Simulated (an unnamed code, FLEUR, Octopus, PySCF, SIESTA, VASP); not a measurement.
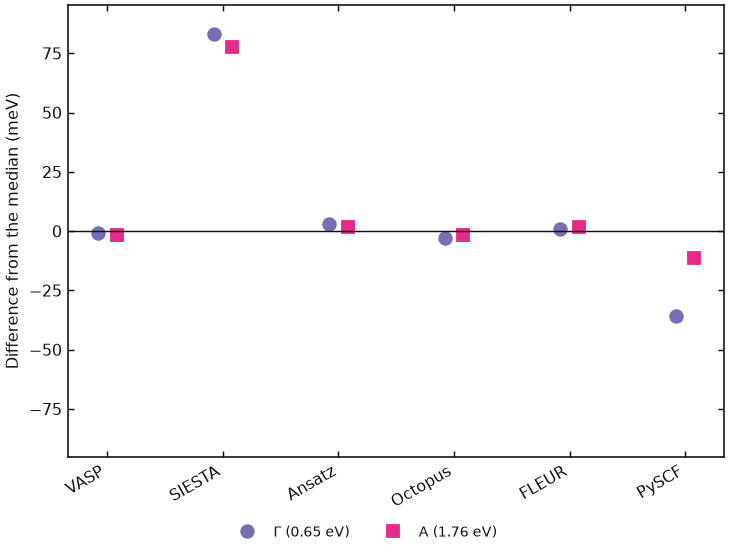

Lowest conduction level at each named k point, counted from the valence-band top at Γ, for wurtzite InP, space group P6_3mc (No. 186), 4 atoms in the cell; a = 4.168 Å, c = 6.840 Å (hexagonal axes). Six programs ran PBE (no spin polarisation, no spin-orbit coupling) on the same cell and 7×7×4 k mesh. The plot shows each result less the median of the plane-wave, real-space and all-electron runs, which the legend gives.

What spread should one expect between these programs?

Answer. The plane-wave, real-space and all-electron programs (unnamed code, VASP, FLEUR and Octopus) agree within 7 meV at these points. PySCF departs by up to −36 meV (at Γ) and SIESTA departs by up to +83 meV (at Γ).

```csv
program,kind,valence electrons,Γ (eV),A (eV)
VASP,plane waves,36,0.653,1.763
SIESTA,local basis,36,0.737,1.842
unnamed code,plane waves,36,0.657,1.766
Octopus,real-space grid,36,0.651,1.763
FLEUR,all-electron,–,0.655,1.766
PySCF,local basis,36,0.618,1.753
```

Settings. VASP PAW PBE potentials, release 64 (In_d, P), 520 eV cutoff, Fermi-Dirac smearing of 0.05 eV (VASP). PseudoDojo 0.4 standard (PBE files), Fermi-Dirac smearing of 0.05 eV (SIESTA). Unnamed-code PAW, 420 eV cutoff, Fermi-Dirac smearing of 0.05 eV (unnamed code). pseudodojo_pbe (PseudoDojo 0.5, PBE), Fermi-Dirac smearing of 0.05 eV (Octopus 16.4). all-electron, Fermi-Dirac smearing of 0.05 eV (FLEUR). DZVP-MOLOPT-SR/GTH-PBE (potentials made for PBE), 7×7×4 k mesh in the self-consistent step, Fermi-Dirac smearing of 0.05 eV (PySCF 2.14.0).

Spin-orbit coupling is left out, which matters for In. LDA, GGA and most meta-GGA functionals understate gaps. The usual form of InP is zincblende. PySCF and SIESTA: the basis of atomic orbitals isn't converged, which shifts gaps and empty levels.

Cost of the runs:

|  | unnamed code | VASP | FLEUR | Octopus | PySCF | SIESTA |
| --- | --- | --- | --- | --- | --- | --- |
| wall time | 13 s | – | – | – | – | – |
| run on | 1 thread | 1 core | 1 thread | 1 thread | 4 threads | 1 thread |
| processor | Intel Xeon at 2.3 GHz | AMD EPYC 9R45 (Zen 5) | Intel Xeon Platinum 8488C (Sapphire Rapids) | Intel Xeon Platinum 8488C (Sapphire Rapids) | Arm Neoverse V1 | Arm Neoverse V1 |
| launch command | `dft run input.yaml --threads 1 --pin off --max-ram 3584MiB --backend cpu --events-out ev --progress --plain --runs-dir out` | `mpirun -np 1 vasp_std > vasp.out` | `inpgen -f crystal.txt -profile fastHighL; fleur` | `OMP_NUM_THREADS=1 octopus > out.log` | `OMP_NUM_THREADS=4 python -u run.py > log` | `siesta < InP.fdf > InP.out 2>&1` |

Timed once on a host shared with other jobs, which can slow it. A run may also have computed things that aren't shown. The unnamed code was a development build.
